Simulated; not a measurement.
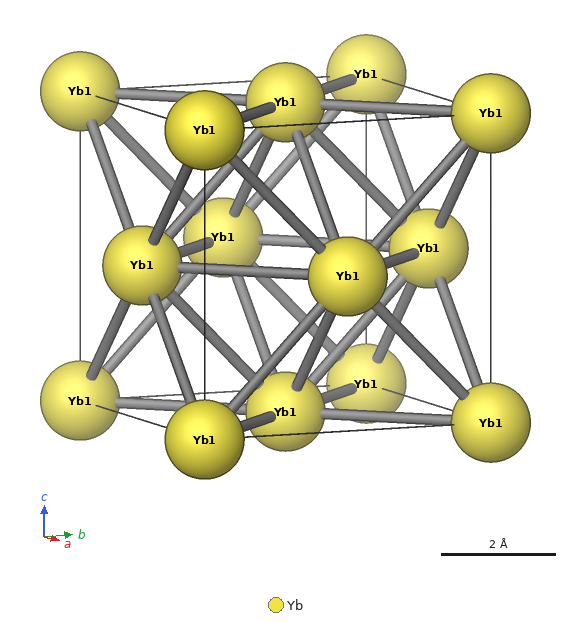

The structure as given in the input (ball-and-stick view of the cell 4 times as large as that of the calculation, set on its symmetry axes, seen slightly off an axis; atoms are numbered from 1 in the order of the input). An atom can appear more than once, as a periodic image. Near neighbours in the periodic cell (some may lie outside the picture): Yb has 12 Yb at 3.88 Å.

**Yb: band-structure calculation**

Yb (Fm-3m, 1 atom in the cell), computed with DFT, PBEsol, PAW with the program's default frozen-core files, scalar-relativistic, no spin polarisation.

The structure derives from an entry of the Crystallography Open Database. It belongs to a series of runs on one base structure; here: functional pbesol, PAW files. Figures and captions count atoms from 1; the log counts them from 0 in places.

The program's output
```
Yb: output.efg is read without spin–orbit coupling, which moves field gradients at and beside such atoms by some per cent and up to a factor of two; PAW files take it under magnetization.noncollinear and magnetization.spin_orbit
Engine: dft, aarch64-unknown-linux-gnu
Pseudopotentials: kind: paw
Pseudopotential: Yb, paw, valence charge 24, recommended cutoff 420 eV (normal), Yb.paw
Functional definition: PBEsol
  exchange = pbesol_x
  correlation = pbesol_c
Crystal: 1 atoms, lattice volume = 41.281 Å³
Basis set: ecut = 420 eV, 869 PW (Γ), exchange–correlation on 54×54×54 points (8 copies of the dense FFT grid, shifted against one another)
Bands: 16, of which v1, the nominal top of the filled ones, is band 12 counted from 1 (11 counted from 0)
Symmetry: 48 space group operations
Space group: Fm-3m (ITA 225), of the structure as read, at distance tolerance 3.5e-5 Å
k-points: 72 of 1728
Non-local potential: Yb, projectors of the file, l = 0: 3, l = 1: 2, l = 2: 2, l = 3: 3
PAW form: soft (Blöchl's): semilocal exchange-correlation on the pseudo side does not see the compensation charge
PAW frozen core: Yb, regenerated for the run's functional, and the local potential with it (the file was generated under x = pbe(κ = 0.804, μ = 0.2195149727645171), c = pbe(β = 0.06672455060314922))
PAW one-centre angular grid: Yb, 590 points (default); XC on 64 Gauss nodes
Initial density: superposition of atomic densities (neutral atoms: chi_scale 0, normalization atom), corrected by the library's trained network
Initial wavefunctions: pseudopotential atomic-orbital guess
Functional: x = pbesol(κ = 0.804, μ = 0.12345679012345678), c = pbesol(β = 0.046)
SCF iter   1: F=—  HF=-13676.414360 eV  |F-HF|=—  |Δ(HF+E_count)|=         —  Δρ=1.00e-2  dr2=3.53e-2  ethr=1.77e-3  ⟨swp⟩=5.3  Hψ=5800  notcnv=0
preconditioner: auto → Kerker (q_TF=auto, 2.492 Å⁻¹)  [metal: Δε(μ)=0.074 eV  Ē_g=9.688 eV  σ=0.050 eV  W_gap=0.35  n_scr=14 (ndim 8)  ℏωp=27.1 eV  f_vac=0.000  D(μ)=1.06/eV (n_scr^D=8)]
SCF iter   2: F=—  HF=-13676.405053 eV  |F-HF|=—  |Δ(HF+E_count)|=   9.31e-3  Δρ=2.96e-3  dr2=3.44e-3  ethr=1.47e-4  ⟨swp⟩=2.1  Hψ=2748  notcnv=0
SCF iter   3: F=—  HF=-13676.404213 eV  |F-HF|=—  |Δ(HF+E_count)|=   8.40e-4  Δρ=1.80e-3  dr2=1.59e-3  ethr=1.44e-5  ⟨swp⟩=1.1  Hψ=1159  notcnv=0
SCF iter   4: F=—  HF=-13676.403596 eV  |F-HF|=—  |Δ(HF+E_count)|=   6.17e-4  Δρ=2.79e-4  dr2=6.45e-5  ethr=6.63e-6  ⟨swp⟩=2.0  Hψ=1702  notcnv=0
SCF iter   5: F=—  HF=-13676.403647 eV  |F-HF|=—  |Δ(HF+E_count)|=   5.07e-5  Δρ=2.35e-4  dr2=1.54e-5  ethr=2.69e-7  ⟨swp⟩=2.6  Hψ=1774  notcnv=0
SCF iter   6: F=—  HF=-13676.403647 eV  |F-HF|=—  |Δ(HF+E_count)|=   9.32e-8  Δρ=1.88e-4  dr2=1.20e-5  ethr=6.41e-8  ⟨swp⟩=2.0  Hψ=2010  notcnv=0
SCF iter   7: F=—  HF=-13676.403644 eV  |F-HF|=—  |Δ(HF+E_count)|=   2.80e-6  Δρ=1.45e-5  dr2=1.35e-7  ethr=5.00e-8  ⟨swp⟩=2.6  Hψ=1899  notcnv=0
SCF iter   8: F=-13676.403644 eV  HF=-13676.403644 eV  |F-HF|=3.70e-9  |Δ(HF+E_count)|=   1.21e-8  Δρ=3.55e-6  dr2=7.30e-9  ethr=4.17e-10  ⟨swp⟩=11.5  Hψ=10180  notcnv=0
SCF 1 converged in 8 iterations: F = -13676.403644 eV  dr2 = 7.30e-9
  greatest PAW one-centre occupation: 0.997 electrons in one spin orbital (limit 2), on the Yb atom at site 0 (counted from 0), in its partial waves of l = 0
```

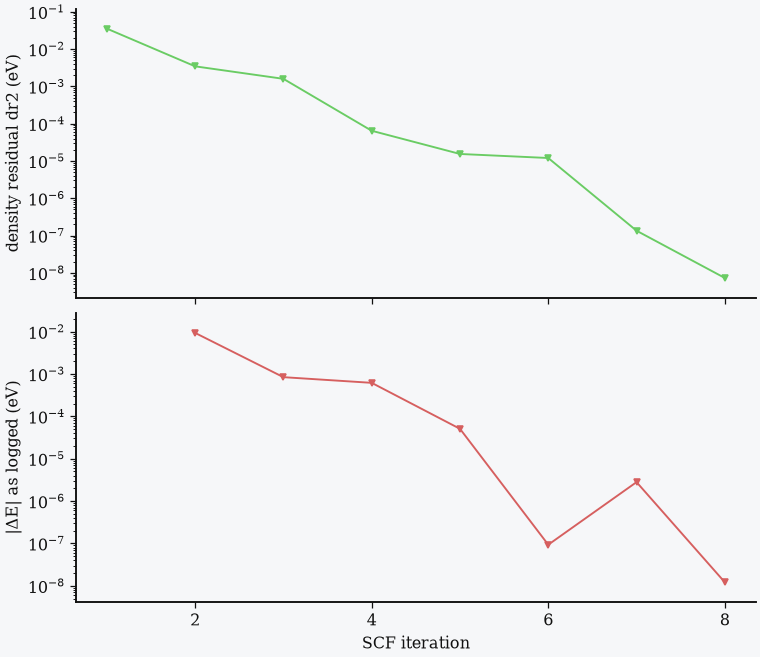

Convergence of the self-consistent field: density residual dr2 and size of the energy change against the SCF iteration. The residual falls at every step.

```
NSCF: frozen V_eff on 36 k-points
SCF converged after 8 iterations
Free energy (F): -13676.403644 eV
Harris-Foulkes:  -13676.403644 eV  (|F-HF|=3.70e-9)
Internal energy: -13676.388893 eV  (E = F + TS)
E sigma→0 (E₀):  -13676.396268 eV
Entropy (-TS):   -0.014751 eV (-14.751 meV/atom)
Fermi energy:    8.934696 eV
--- Per-component energies (eV) ---
  E_band       = -42.094511
  E_kinetic    = 350.700812
  E_local      = -6583.062224  (includes V_loc(G=0)·N_el)
  E_nonlocal   = 559.992340
  E_hartree    = 2859.983012
  E_xc         = -159.756122
  E_vxc        = -199.698762  (∫ρ·V_xc dr)
  E_paw        = -7239.612379  (= ΣΔE_a)
  E_vpaw       = 110.000216  (= ΣTr[D̂ρ^β])
  E_aug_tail   = 0.000002  (compensation charges beyond the density's cutoff)
  E_ewald      = -3465.763528
  E_core_change = 1.129194  (= ΣΔE_core)
  E_smearing   = -0.014751  (= −TS)
  E_closure    = 0.000000  (closes the sum)
  Σ components = -13676.403644   (vs F -13676.403644, Δ=0.00e0)
--- Forces (eV/Å), atoms counted from 1 ---
  atom   1  Yb     0.00000000     0.00000000     0.00000000
  max |Σ_I F_I| component: 5.92e-31 eV/Å
--- Stress (GPa, compression-positive) ---
       -3.310194      -0.000000       0.000000
       -0.000000      -3.310194       0.000000
       -0.000000      -0.000000      -3.310194
  P = ⅓ Tr σ = -3.3102 GPa (-33.102 kbar)
--- PAW observables at the nuclei: V_zz in 10²¹ V/m², potentials from the cell's mean, atoms counted from 1 ---
  atom   1  Yb V_zz =    +0.000000   η = 0.0000   by run symmetry: forbidden
            electrostatic potential = -13557.170595 V   contact ρ = 6420842.888662 e/Å³
--- Band table (eV; the first three rows and the last of 72) ---
  k-point 0: bands = ["-42.7708", "-15.0545", "-15.0545", "-15.0545", "4.0603", "8.4843", "8.5592", "8.5592", "8.5592", "8.6350", "8.6350", "8.6350", "11.6639", "11.6639", "11.6639", "13.5163"]
  k-point 1: bands = ["-42.7702", "-15.0692", "-15.0565", "-15.0565", "4.2010", "8.4861", "8.5571", "8.5623", "8.5623", "8.6283", "8.6283", "8.6352", "11.4663", "11.7345", "11.7345", "13.4320"]
  k-point 2: bands = ["-42.7686", "-15.1089", "-15.0621", "-15.0621", "4.6101", "8.4913", "8.5513", "8.5704", "8.5704", "8.6117", "8.6117", "8.6358", "10.9889", "11.8720", "11.8720", "13.3157"]
  k-point 71: bands = ["-42.7595", "-15.1949", "-15.1949", "-15.1351", "8.5198", "8.5314", "8.5611", "8.5611", "8.5753", "8.5753", "8.5986", "9.0141", "9.6470", "9.6470", "11.3128", "15.0892"]
```

File rho_z.tsv
```
# z_ang	rho[e/angstrom^3]
# format = dft-planar-average/11
# lattice	0.000000000	2.743100000	2.743100000
# lattice	2.743100000	0.000000000	2.743100000
# lattice	2.743100000	2.743100000	0.000000000
# sites	1
# site	70	0.000000000	0.000000000	0.000000000
0.000000	2.049214e0
0.143679	1.917192e0
0.287358	1.574487e0
0.431037	1.146222e0
0.574715	7.550309e-1
0.718394	4.665864e-1
0.862073	2.850183e-1
1.005752	1.818892e-1
1.149431	1.257570e-1
1.293110	9.519531e-2
1.436789	7.851094e-2
1.580467	6.961459e-2
1.724146	6.515027e-2
1.867825	6.330154e-2
2.011504	6.330154e-2
2.155183	6.515027e-2
2.298862	6.961459e-2
2.442541	7.851094e-2
2.586219	9.519531e-2
2.729898	1.257570e-1
2.873577	1.818892e-1
3.017256	2.850183e-1
3.160935	4.665864e-1
3.304614	7.550309e-1
3.448293	1.146222e0
3.591972	1.574487e0
3.735650	1.917192e0
```

File v_z.tsv
```
# z_ang	v_es[eV]	v_tot[eV]
# format = dft-planar-average/11
# xc	pbesol
# density_cutoff_ev	1680
# datasets	Yb=:simpson_from_first_knot:soft:shift=-1272958
# lattice	0.000000000	2.743100000	2.743100000
# lattice	2.743100000	0.000000000	2.743100000
# lattice	2.743100000	2.743100000	0.000000000
# sites	1
# site	70	0.000000000	0.000000000	0.000000000
0.000000	-2.445615e0	-1.322706e1
0.143679	-2.176013e0	-1.288942e1
0.287358	-1.399812e0	-1.190990e1
0.431037	-2.077876e-1	-1.038798e1
0.574715	1.269387e0	-8.472283e0
0.718394	2.899407e0	-6.324874e0
0.862073	4.572437e0	-4.102689e0
1.005752	6.189236e0	-1.954208e0
1.149431	7.622185e0	-4.902133e-2
1.293110	8.737097e0	1.443471e0
1.436789	9.491964e0	2.459273e0
1.580467	9.984132e0	3.090763e0
1.724146	1.030321e1	3.452689e0
1.867825	1.046127e1	3.610887e0
2.011504	1.046127e1	3.610887e0
2.155183	1.030321e1	3.452689e0
2.298862	9.984132e0	3.090763e0
2.442541	9.491964e0	2.459273e0
2.586219	8.737097e0	1.443471e0
2.729898	7.622185e0	-4.902133e-2
2.873577	6.189236e0	-1.954208e0
3.017256	4.572437e0	-4.102689e0
3.160935	2.899407e0	-6.324874e0
3.304614	1.269387e0	-8.472283e0
3.448293	-2.077876e-1	-1.038798e1
3.591972	-1.399812e0	-1.190990e1
3.735650	-2.176013e0	-1.288942e1
```

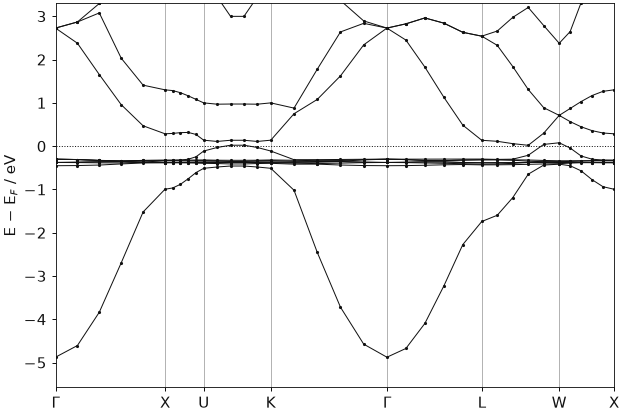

Band structure along Γ–X–U–K–Γ–L–W–X, with energies from the Fermi level. Bands cross the Fermi level: a metal at this level of theory.

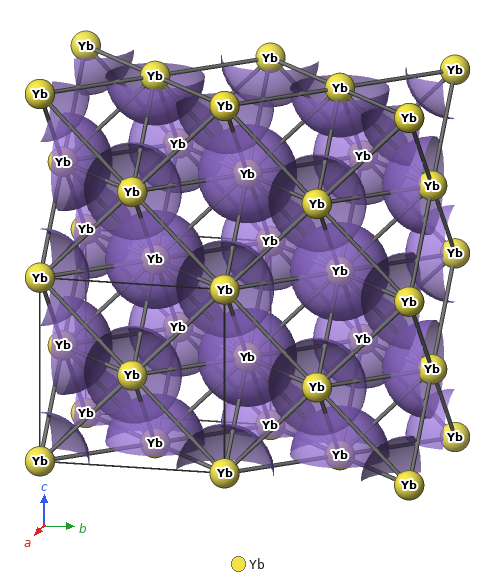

Isosurface of the valence pseudo-density at 0.1 e/Å³ (purple), seen slightly off an axis. Sticks mark near contacts. The outline is the cell set on symmetry axes. At this value the density breaks into separate islands; it holds about 90 % of the electrons treated as valence (semicore included). It is pinched off along the Yb–Yb (3.88 Å) contacts. On the grid the lowest density along these lines, outside the cores, is 0.06 e/Å³ (Yb–Yb, 3.88 Å). The plotted fields are those of the smooth pseudo-waves, so they aren't physical inside the PAW spheres.

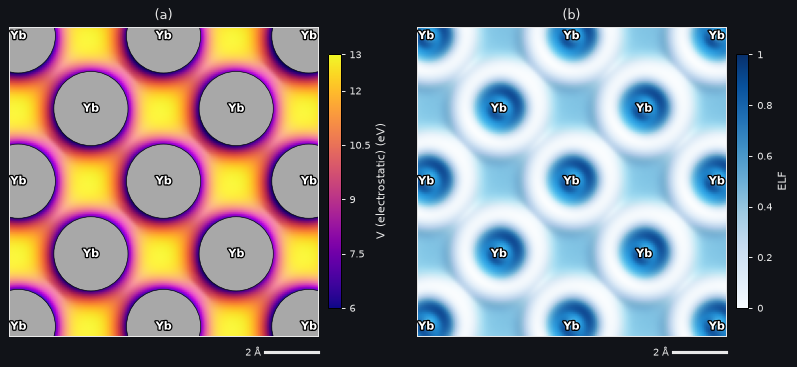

(a) electrostatic potential energy of an electron; (b) electron localisation function on the (010) plane of the conventional cell. Grey discs, where drawn, cover atomic cores. Atoms in the plane: Yb. Yb–Yb (3.88 Å): the ELF is about 0.25 at the midpoint; no shared electron pair. The strong features right at Yb lie inside the PAW spheres (semicore, d or f shells) and say nothing about bonding. Outside the cores the potential energy rises away from the atoms and is highest about 2.7 Å from the nearest atoms; outside the discs it spans about 6 eV, and its zero is arbitrary.

This output came from the following input.

Input file
```yaml
crystal:
  lattice:
    - [0.0, 2.7431, 2.7431]
    - [2.7431, 0.0, 2.7431]
    - [2.7431, 2.7431, 0.0]
  atoms:
    - { symbol: Yb, position: [0.0, 0.0, 0.0] }
kpoints:
  mp_grid: { grid: [12, 12, 12] }
  band_path:
    path:
      - [0.0, 0.0, 0.0]
      - [0.5, 0.0, 0.5]
      - [0.625, 0.25, 0.625]
      - [0.375, 0.375, 0.75]
      - [0.0, 0.0, 0.0]
      - [0.5, 0.5, 0.5]
      - [0.5, 0.25, 0.75]
      - [0.5, 0.0, 0.5]
    npoints: 5
scf:
  occupations: { method: fermi_dirac, width: 0.05 }
hamiltonian:
  xc: pbesol
  pseudopotentials: { kind: paw }
output:
  forces: true
  stress: true
  eigenvalues: true
  efg: { contact_densities: true }
  write_density: true
  write_potential: true
  elf: true
  volumetric_format: npy
```

Run as:
```bash
dft run input.yaml --threads 1 --pin off --max-ram 3072MiB --backend cpu --events-out ev --progress --plain --runs-dir out
```

Results in brief

| quantity | value |
| --- | --- |
| outcome | converged |
| space group (tolerance 0.01 Å) | Fm-3m (225) |
| electrons treated | 24 |
| free energy | −13676.4036 eV |
| Fermi energy | 8.935 eV |
| pressure | −3.31 GPa |
| field gradient V_zz (10²¹ V/m²) | zero at all sites |
| electronic character | metal |
| largest force (length of the vector) | under 0.001 eV/Å |
| hardware | 1 thread of Arm Neoverse V1, 24 GiB of memory available, shared host |
| wall time | 6.2 s |
| peak memory | 0.39 GiB |

Notes

The program warns: the field gradients leave out spin–orbit coupling.
